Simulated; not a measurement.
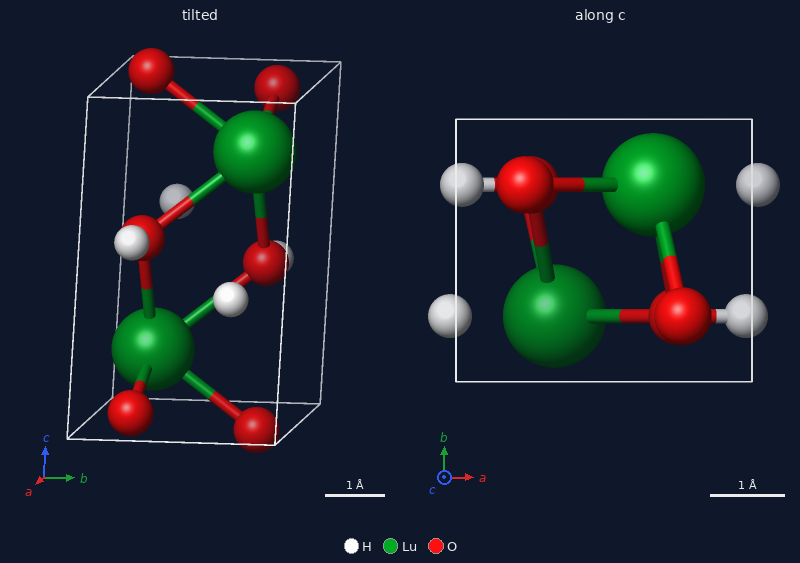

The crystal in a ball-and-stick representation, seen slightly off an axis and along the c axis. The edges of the conventional unit cell are marked.

LuHO$_{2}$, space group P2_1/m (No. 11), a = 4.28 Å, b = 3.58 Å, c = 5.89 Å, α = 90.00°, β = 109.43°, γ = 90.00°.

The calculation used DFT PBE, scalar-relativistic, plane waves, PAW, with wavefunction cutoff 420 eV, k-points about 0.29 Å⁻¹ apart, Gaussian smearing of 0.02 eV, no spin polarisation.

### Is it conducting or gapped at this level?

An insulator at this level, with a gap of 3.78 eV on the k-mesh (the true edges may lie between mesh points, so the gap can be somewhat smaller).

### What is the computed pressure?

The computed pressure is 0.0 GPa, close to zero.

Its origin is a structure based on an entry of the Materials Project, with elements exchanged, so it need not be a known form of the compound. Earlier steps of the study may have refined or changed the cell and positions. A calculation with the program used it as input.

Cost: the PBE single point behind this (16 atoms in its input) needed 8.3 s on 8 threads of Arm Neoverse V2, with a peak memory of 1 GiB. Launch command: `dft run input.yaml --threads 8 --pin off --max-ram 14336MiB --backend cpu --events-out ev --progress --plain --runs-dir out`. The host was shared, so the time is rough. The program was a development build.
